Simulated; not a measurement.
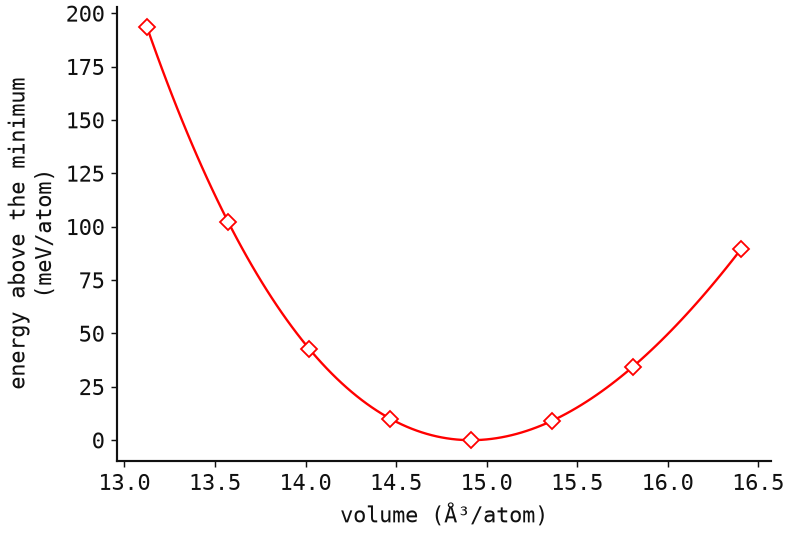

The figure shows the energy above the minimum against volume.

Calculation: third-order Birch-Murnaghan fit to density functional energies at scaled volumes of the given relaxed cell, shape and atoms relaxed at each volume (as far as symmetry leaves them free); energies count from the fitted minimum; plane waves with PAW datasets, Γ-centred k mesh. Level: PBEsol, no spin polarisation.

For which of these solids was it computed?
A. YTiGe, P4/nmm (No. 129)
B. TeRh, P6_3/mmc (No. 194)
C. ZrPRu, P-62m (No. 189)

C, ZrPRu: energy above the minimum from 0.0 meV/atom to 193.5 meV/atom, V0 14.91 Å³/atom, B0 229 GPa. The others give: YTiGe, energy above the minimum from −0.1 meV/atom to 107.1 meV/atom, V0 20.35 Å³/atom, B0 93 GPa; TeRh, energy above the minimum from 0.0 meV/atom to 163.7 meV/atom, V0 19.48 Å³/atom, B0 145 GPa.

Timing: 24 of the runs behind this (inputs of 4 to 9 atoms) needed 31 s to 3 min of wall time each (median 64 s), on 1 to 2 threads of Arm Neoverse V1 or Arm Neoverse V2. The hosts were shared, so the times are rough. The program was a development build.
